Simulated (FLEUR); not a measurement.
System: Ta, space group P6_3/mmc (No. 194).

The given structure:
```yaml
crystal:
  lattice:
    - [2.90037, 0.00000, 0.00000]
    - [-1.45019, 2.51180, 0.00000]
    - [0.00000, 0.00000, 5.16627]
  atoms:
    - { symbol: Ta, position: [0.33333, 0.66667, 0.25000] }
    - { symbol: Ta, position: [0.66667, 0.33333, 0.75000] }
```

Computed with FLEUR MaX-R8.1 (later development tree): all-electron LAPW DFT, no spin polarisation; energies at scaled volumes of the given cell, shape and fractions fixed, counted from the fit's minimum, third-order Birch-Murnaghan fit. Level: PBEsol.

- k mesh: 11×11×5
- occupations: Fermi–Dirac
- smearing width: 0.05 eV
- potentials: all electron
- program settings: basis FLAPW, kmax 4.1 1/bohr

Predict the energy against volume. The volume takes the values 17.69, 18.07, 18.44, 18.82, 19.19, 19.57, 19.95 Å³/atom.

A third-order Birch–Murnaghan fit gives V0 = 18.09 Å³/atom, B0 = 201 GPa and B′ = 3.8. The energy is 6 meV/atom at volume 17.69 Å³/atom and 102 meV/atom at 19.95 Å³/atom; the lowest computed point is at volume 18.07 Å³/atom (0 meV/atom), in a single well.

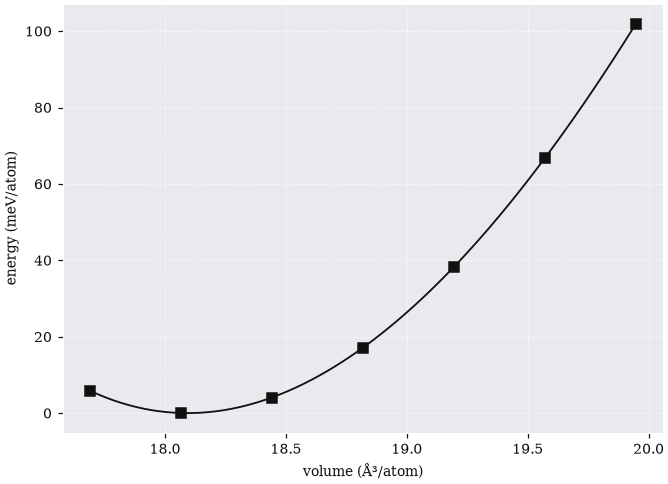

Keep in mind: the atomic fractions, and in a volume scan the shape, are frozen while scaling, which makes layered, chain and framework solids too stiff.
